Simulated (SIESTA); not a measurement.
## Energy of Bi$_{2}$Te$_{2}$S along an even scaling of the cell

System: Bi$_{2}$Te$_{2}$S (R-3m, 5 atoms in the cell).
Method: Kohn-Sham DFT of a periodic cell, PBE, PseudoDojo 0.4 standard, converted to PSML, no spin polarisation (SIESTA 5.4.2).

The 7 runs differ only in the geometry, by an even scaling of the cell at fixed fractional positions. The structure derives from an entry of the Crystallography Open Database.

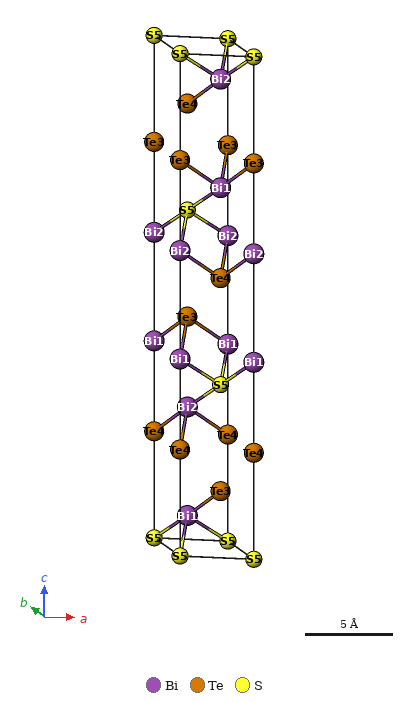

Figure 1. The structure of run 4 (ball-and-stick view of the cell 3 times as large as that of the calculation, set on its symmetry axes, seen slightly off an axis; atoms are numbered from 1 in the order of the input). An atom can appear more than once, as a periodic image.

## Input of run 4
```
SystemName                      Tetradymite
SystemLabel                     Bi2Te2S
NumberOfSpecies                 3
NumberOfAtoms                   5
%block ChemicalSpeciesLabel
  1  83 Bi
  2  52 Te
  3  16 S
%endblock ChemicalSpeciesLabel

LatticeConstant                 1.0 Ang
%block LatticeVectors
     2.1627153757     1.2486443043    10.0235946449
    -2.1627153757     1.2486443043    10.0235946449
     0.0000000000    -2.4972886087    10.0235946449
%endblock LatticeVectors
AtomicCoordinatesFormat         Fractional
%block AtomicCoordinatesAndAtomicSpecies
     0.3920000000     0.3920000000     0.3920000000  1  Bi
     0.6080000000     0.6080000000     0.6080000000  1  Bi
     0.7880000000     0.7880000000     0.7880000000  2  Te
     0.2120000000     0.2120000000     0.2120000000  2  Te
     0.0000000000     0.0000000000     0.0000000000  3  S
%endblock AtomicCoordinatesAndAtomicSpecies

%block kgrid.MonkhorstPack
    7   0   0  0.0
    0   7   0  0.0
    0   0   7  0.0
%endblock kgrid.MonkhorstPack
XC.Functional                   GGA
XC.Authors                      PBE
PAO.BasisSize                   DZP
PAO.EnergyShift                 0.003 Ry
Mesh.Cutoff                     500 Ry
OccupationFunction              FD
ElectronicTemperature           0.05 eV
MaxSCFIterations                120
SCF.MustConverge                false
SCF.Mixer.Method                Pulay
SCF.Mixer.Weight                0.25
SCF.Mixer.History               8
SCF.DM.Tolerance                5.0e-05
SCF.H.Tolerance                 1.0e-03 eV
WriteForces                     true
Charge.Mulliken                 end
Charge.Hirshfeld                end
Charge.Voronoi                  end
SaveRho                         true
SaveElectrostaticPotential      true
%block PAO.Basis
  Bi 4
  n=6 0 2
    5.784 0.000
  n=6 1 2
    8.130 0.000
  n=5 2 2
    3.882 0.000
  n=6 2 1
    8.130
  Te 4
  n=5 0 2
    5.635 0.000
  n=5 1 2
    7.297 0.000
  n=4 2 2
    3.260 0.000
  n=5 2 1
    7.297
%endblock PAO.Basis
```

Command:
```bash
siesta Bi2Te2S.fdf > Bi2Te2S.out 2>&1
```

Run 2 has the same physical settings and fractional positions; its lattice vectors (Å) are:
```
   2.133486    1.231769    9.888124
  -2.133486    1.231769    9.888124
   0.000000   -2.463537    9.888124
```

## Results, with one run withheld

```csv
run,volume per atom (Å³),"free energy per atom, from the lowest run given (meV)",pressure (GPa),gap on the mesh (eV)
1,30.533,12.49,2.82,0.15
2,31.183,?,?,?
3,31.832,0.00,0.37,0.20
4,32.482,0.69,−0.68,0.23
5,33.132,5.36,−1.60,0.25
6,33.781,13.63,−2.46,0.27
7,34.431,25.13,−3.18,0.29
```

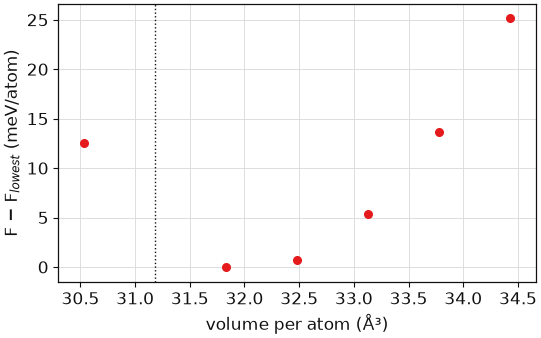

Figure 2. Free energy per atom of the runs given; the dotted line marks run 2.

Fit the runs given and predict run 2.

A cubic polynomial in V^(−2/3) (the Birch–Murnaghan form), fitted to the 6 runs given, misses them by at most 0.01 meV per atom. With x = V^(−2/3) − 0.09788 Å⁻², it reads F = 1.561 − 2930.3 x + 1.1886e+06 x² + 1.758e+06 x³ (meV per atom). At run 2 it gives 3.77 meV per atom, and the run itself gives 3.79. The slope of the fit gives a pressure −dF/dV of 1.52 GPa there, and the run prints 1.52 GPa. The fit has its minimum at 32.050 Å³ per atom, where V d²F/dV² gives 52.2 GPa. Cell shape and fractional positions are held, so this is the stiffness under even scaling; the relaxed bulk modulus wasn't computed and can be far lower in a crystal of layers, chains or molecules like this one. The gap on the mesh goes, without turning, from 0.15 eV in run 1 to 0.29 eV in run 7; run 2 has 0.18 eV. These are gaps of this functional on this mesh, which can miss the band edges; they aren't the measured gap.

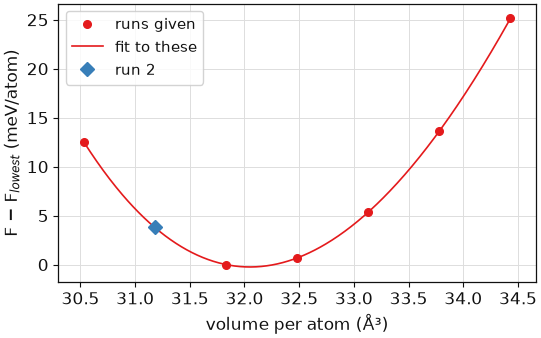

Figure 3. The fit and the withheld run.

## Some lines of the output (run 2)
```
[...]
outcell: Cell volume (Ang**3)        :    155.9136
stepf: Fermi-Dirac step function
siesta: Etot    =    -10470.555325
siesta: FreeEng =    -10470.555379
        iscf     Eharris(eV)        E_KS(eV)     FreeEng(eV)     dDmax    Ef(eV) dHmax(eV)
siesta: E_KS(eV) =           -10472.1122
siesta: E_KS - E_eggbox =    -10472.1122
siesta: Etot    =    -10472.112228
siesta: FreeEng =    -10472.112483
siesta:         Fermi =      -4.075474
siesta: Cell volume =        155.913632 Ang**3
    Orbital volume contribution        =           4.827414 eV
```

Notes: Points of doubt noted for this run: mulliken charges of long orbitals. Spin–orbit coupling is left out, which matters for Bi. With a small basis of atomic orbitals these values can differ much from converged plane-wave results.

Cost: 7 timed runs behind this (PBE single point; inputs of 5 atoms) took 6.1 to 7.3 min of wall time each (median 6.7 min), on one thread of Arm Neoverse V1. The hosts were shared with other jobs.
